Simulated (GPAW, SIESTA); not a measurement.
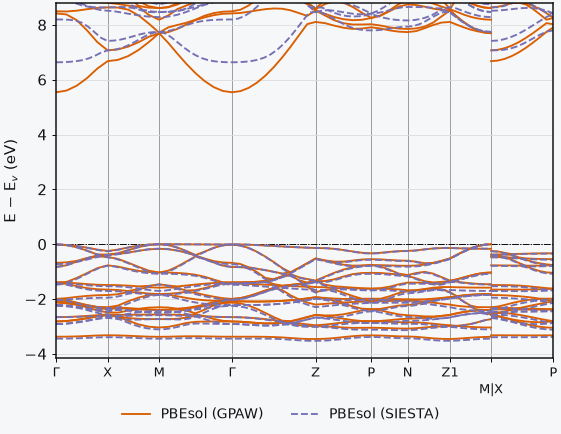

Band structures of SiO2, space group I4/mmm (No. 139), 12 atoms in the primitive cell (a = 8.944 Å, c = 5.224 Å (tetragonal axes)), by two programs with one functional on the same cell. Each is counted from its own valence-band top.

> What changes from one program to the other?

PBEsol (GPAW) gives a gap of 5.54 eV along the path and PBEsol (SIESTA) gives a gap of 6.64 eV along the path.

Settings. PBEsol (GPAW): PAW data sets generated in the run's folder for this functional, no spin polarisation, no spin-orbit coupling, 4×4×4 k mesh, 800 eV cutoff, Fermi-Dirac smearing of 0.05 eV (GPAW 26.7.0). PBEsol (SIESTA): PseudoDojo 0.4 standard (PBEsol files), DZP (energy shift 0.003 Ry) basis, no spin polarisation, no spin-orbit coupling, 6×6×6 k mesh, Fermi-Dirac smearing of 0.05 eV (SIESTA).

In reduced coordinates of the cell that was run, X is (0, 0, 0.5), M is (−0.5, 0.5, 0.5), Z is (0.335, 0.335, −0.335), P is (0.25, 0.25, 0.25), N is (0, 0.5, 0) and Z1 is (−0.335, 0.665, 0.335). The cell is at 5 GPa in PBEsol (SIESTA) and 5 GPa in PBEsol (GPAW). LDA, GGA and most meta-GGA functionals understate gaps. The usual form of SiO2 is α-quartz. PBEsol (SIESTA): the basis of atomic orbitals isn't converged, which shifts gaps and empty levels.

Wall time with 12 atoms in the input: PBEsol band structure in GPAW, 21 min on one thread of Intel Xeon at 2.7 GHz. The hosts were shared with other jobs, which can slow a run.
